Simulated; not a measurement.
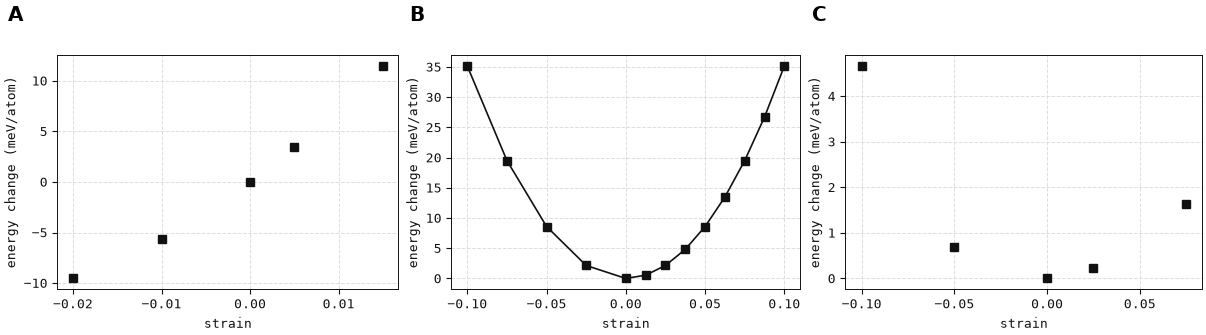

Each panel shows the energy change against strain for one of these solids: Nb, Im-3m (No. 229), 18.4 Å³/atom, strain pattern [0, 0, 0, 1, 0, 0]; Pt, Im-3m (No. 229), 15.9 Å³/atom, strain pattern [1, 0, 0, 0, 0, 0]; ZrO₂, Fm-3m (No. 225), 10.9 Å³/atom, strain pattern [0, 0, 0, 1, 0, 0].

Calculation: homogeneous strain of a crystal along one Voigt pattern with engineering shear, fractional coordinates fixed, by plane-wave density functional theory with PAW datasets, free energies less that of the undisturbed cell, pressure positive in compression; scalar-relativistic. Level: r2SCAN, no spin polarisation.

Question: Match the panels to the solids.

Answer: A is Pt (energy change from −9.54 meV/atom to 11.46 meV/atom); B is ZrO₂ (energy change from 0.00 meV/atom to 35.15 meV/atom); C is Nb (energy change from 0.00 meV/atom to 4.66 meV/atom).

For Nb, limits of the calculation: reference crystal is not relaxed.

For Pt, limits of the calculation: reference crystal is not relaxed.

For ZrO₂, limits of the calculation: reference crystal is not relaxed.

Cost: 18 of the runs behind this (r2SCAN single point) took 2 to 18 s of wall time each (median 11 s), on one thread of Intel Xeon at 2.5 GHz (Skylake/Cascade Lake), where recorded. Some hosts were shared, so the times are rough. The program was a development build.
